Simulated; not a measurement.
Al$_{15}$BN$_{16}$ (cell with a defect)

Input file:

```
crystal:
  lattice:
    - [4.4031742003, -4.4031742003, 4.4031742003]
    - [-4.4031742003, 4.4031742003, 4.4031742003]
    - [-4.4031742003, -4.4031742003, -4.4031742003]
  atoms:
    - { symbol: B, position: [0.2517818126, 0.7576395834, 0.0129045606] }
    - { symbol: Al, position: [0.5, 0.75, 0.75] }
    - { symbol: Al, position: [0.75, 0.75, 0.5] }
    - { symbol: Al, position: [0.0, 0.0, 1.0] }
    - { symbol: Al, position: [0.25, 0.0, 0.75] }
    - { symbol: Al, position: [0.0, 0.75, 0.25] }
    - { symbol: Al, position: [0.75, 0.25, 0.0] }
    - { symbol: Al, position: [0.5, 0.0, 0.5] }
    - { symbol: Al, position: [0.75, 0.0, 0.25] }
    - { symbol: Al, position: [0.0, 0.25, 0.75] }
    - { symbol: Al, position: [0.5, 0.5, 0.0] }
    - { symbol: Al, position: [0.25, 0.25, 0.5] }
    - { symbol: Al, position: [0.75, 0.5, 0.75] }
    - { symbol: Al, position: [0.5, 0.25, 0.25] }
    - { symbol: Al, position: [0.0, 0.5, 0.5] }
    - { symbol: Al, position: [0.25, 0.5, 0.25] }
    - { symbol: "N", position: [0.257247153, -0.0035251138, 0.0115401753] }
    - { symbol: "N", position: [0.5, 0.0, 0.75] }
    - { symbol: "N", position: [0.75, 0.0, 0.5] }
    - { symbol: "N", position: [0.0, 0.25, 0.0] }
    - { symbol: "N", position: [0.25, 0.25, 0.75] }
    - { symbol: "N", position: [0.0, 0.0, 0.25] }
    - { symbol: "N", position: [0.75, 0.5, 0.0] }
    - { symbol: "N", position: [0.5, 0.25, 0.5] }
    - { symbol: "N", position: [0.75, 0.25, 0.25] }
    - { symbol: "N", position: [0.0062566815, 0.5089168298, 0.7704794663] }
    - { symbol: "N", position: [0.4986087846, 0.7538057393, 0.0003924539] }
    - { symbol: "N", position: [0.25, 0.5, 0.5] }
    - { symbol: "N", position: [0.75, 0.75, 0.75] }
    - { symbol: "N", position: [0.5, 0.5, 0.25] }
    - { symbol: "N", position: [0.0, 0.75, 0.5] }
    - { symbol: "N", position: [0.2401113002, 0.7477349261, 0.2582173119] }
  host:
    lattice:
      - [0.0, 2.2015871002, 2.2015871002]
      - [2.2015871002, 0.0, 2.2015871002]
      - [2.2015871002, 2.2015871002, 0.0]
    atoms:
      - { symbol: Al, position: [0.0, 0.0, 0.0] }
      - { symbol: "N", position: [0.75, 0.75, 0.75] }
basis:
  ecutwfc: 420
  xc_grid: 2
kpoints:
  mp_grid: { grid: [2, 2, 2], shift: [0.5, 0.5, 0.5] }
hamiltonian:
  xc: pbe
scf:
  occupations: { method: gaussian, width: 0.01 }
output:
  forces: true
  stress: false
  eigenvalues: true
  charged_corrections:
    defect_position: [0.25, 0.75, 0.0]
    epsilon: [[8.6591, 0.0, 0.0], [0.0, 8.6591, 0.0], [0.0, 0.0, 8.6591]]
  write_density: true
  write_potential: true
  elf: true
  volumetric_format: npy
relax:
  adjacent_minimum: "off"
  f_tol: 0.025
  max_steps: 45
```

Command:

```sh
dft run input.yaml --threads 4 --pin off --max-ram 10240MiB --backend cpu --events-out ev --progress --plain --runs-dir out
```

The fields are those of the run's last geometry, not of the input's.

Level of theory: DFT PBE, scalar-relativistic, plane waves, PAW.

Core electrons are frozen (PAW), and the valence fields are smoothed inside the atomic spheres.

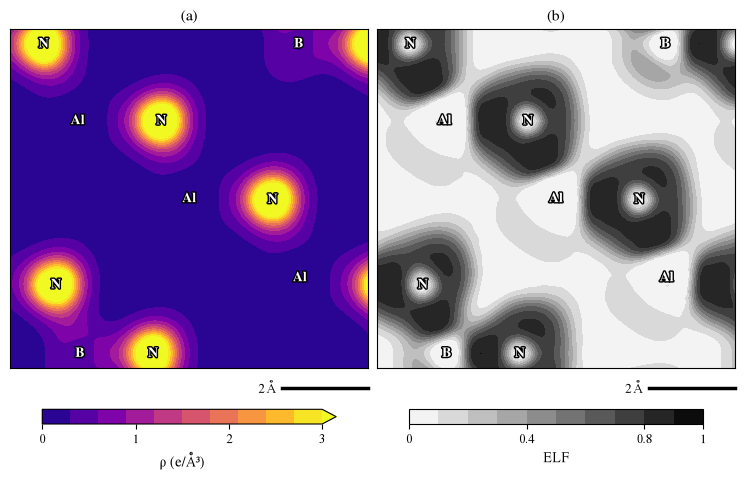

Figure 1. (a) valence charge density (pseudo); (b) electron localisation function on the (001) plane of the calculation cell.

**Read the bonding off the picture.**

The section cuts through B, Al and N sites.
B–N (1.69 Å): ρ is about 1.1 e/Å³ halfway; the ELF peaks at about 0.90 between the atoms, as expected for a shared but strongly polarised pair.
Al–N (1.93 Å): the density is about 0.64 e/Å³ at the midpoint; the ELF peaks at about 0.90 in the valence shell of N, 0.8 Å from its nucleus, and is about 0.90 at the midpoint.

Between the atoms the lowest density in this plane is 0.04 e/Å³.

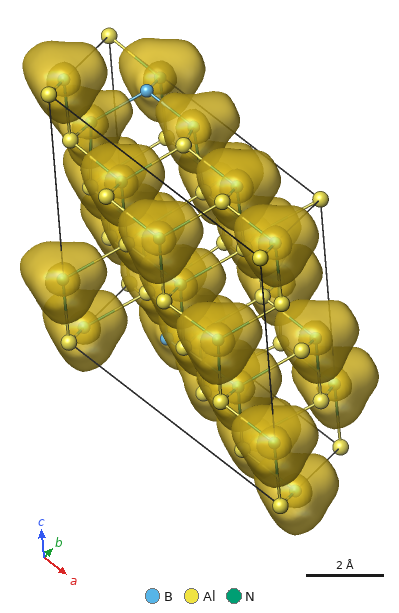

Figure 2. Isosurface of the ELF at 0.7 (yellow), seen slightly off an axis. Core shells and regions of very low density are left out. Sticks mark near contacts.

**What do the ELF domains correspond to?**

The surface consists of 16 regions on N in which the atom's valence shell and bonds are merged, counted in one cell of 32 atoms. Regions shared between cells count once.


 Al–N (1.90 Å): the ELF peaks at about 0.90 in the valence shell of N, 0.8 Å from its nucleus, and is about 0.85 at the midpoint.

**Does the calculation make it a metal, or give it a gap?**

It is gapped, with a Kohn–Sham gap of 4.3 eV at the computed k-points (the band edges may lie off the mesh, which would make the gap smaller).

Cost: the PBE relaxation behind this (32 atoms in its input) took 12 s (wall time) on 4 threads of Intel Xeon 6975P-C (Granite Rapids), with a peak memory of 0.96 GiB. The machine was shared, and the program was a development build.
